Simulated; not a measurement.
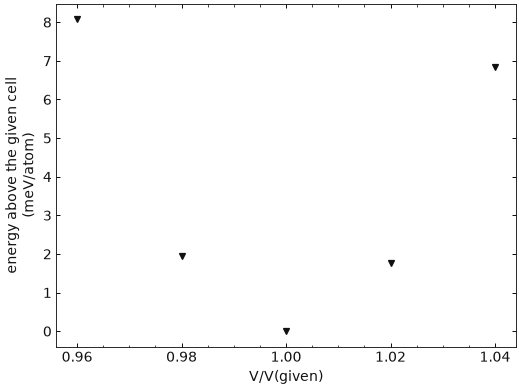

The figure shows the energy above the given cell against V/V(given).

Computed with an electronic-structure code: plane-wave density functional theory, PAW datasets, Gaussian smearing 0.05 eV: equation of state, the given zero-pressure cell scaled in volume with shape and atoms relaxed (as far as symmetry leaves them free). Level: rPW86-PBE with rVV10, no spin polarisation. The state reached is without moments.

**For which of these solids was it computed?**
A. YC₂, I4/mmm (No. 139), 14.2 Å³/atom
B. HfB, Fm-3m (No. 225), 14.2 Å³/atom
C. LiF, Fm-3m (No. 225), 8.2 Å³/atom

A, YC₂: energy above the given cell from 0.00 meV/atom to 8.08 meV/atom. The others give: LiF, energy above the given cell from 0.00 meV/atom to 3.33 meV/atom; HfB, energy above the given cell from 0.00 meV/atom to 12.69 meV/atom.

For HfB, limits of the calculation: no spin-orbit coupling, which matters for these elements.

Time and hardware: 15 of the runs behind this (inputs of 2 to 3 atoms) needed 0.43 to 4.2 s of wall time each (median 0.57 s), on 4 threads of Arm Neoverse V1 or Arm Neoverse V2. The hosts were shared, and the program was a development build.
